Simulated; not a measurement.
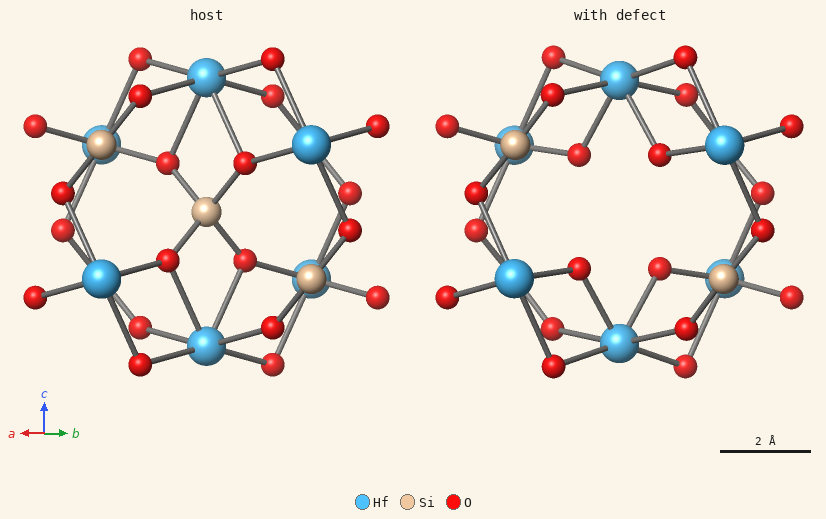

Left: perfect HfSiO₄. Right: the same region with one point defect, after relaxing the atoms in a supercell of 48 sites. The picture is a ball-and-stick view of the atoms within 4.6 Å of one point, in a slice 5.0 Å thick across the line of sight, seen along [110].

All numbers below come from an electronic-structure code, DFT PBE, scalar-relativistic, plane waves, PAW. Settings: plane-wave cutoff 420 eV; k-point mesh 2 × 2 × 2; occupations gaussian; smearing width 0.01 eV; mesh shifted by (0.5, 0.5, 0.5); collinear spin. The cell is small and the k-mesh coarse, so the numbers are rough. A uniform background neutralises the charged cell. The axes drawn are those of the host's conventional cell.

Q: What kind of defect was made?

A: A silicon atom is taken out (a vacancy).

The charge state of the cell is −1.

Q: How does the lattice respond?

A: Around the empty Si site the host had 4 O at 1.64 Å; after relaxation the nearest atoms are 4 O at 1.81 Å. Of the host's atoms, an oxygen atom moves furthest from its site, by 0.19 Å. The cell's net moment is 3.00 μB.

Wall time of the runs, where recorded: PBE single point (48 atoms), 13 s; PBE relaxation (47 atoms), 3.7 min. They ran on 4 threads of Intel Xeon Platinum 8259CL (Skylake/Cascade Lake). This isn't a like-for-like benchmark. The machines were shared with other jobs. The program was a development build.
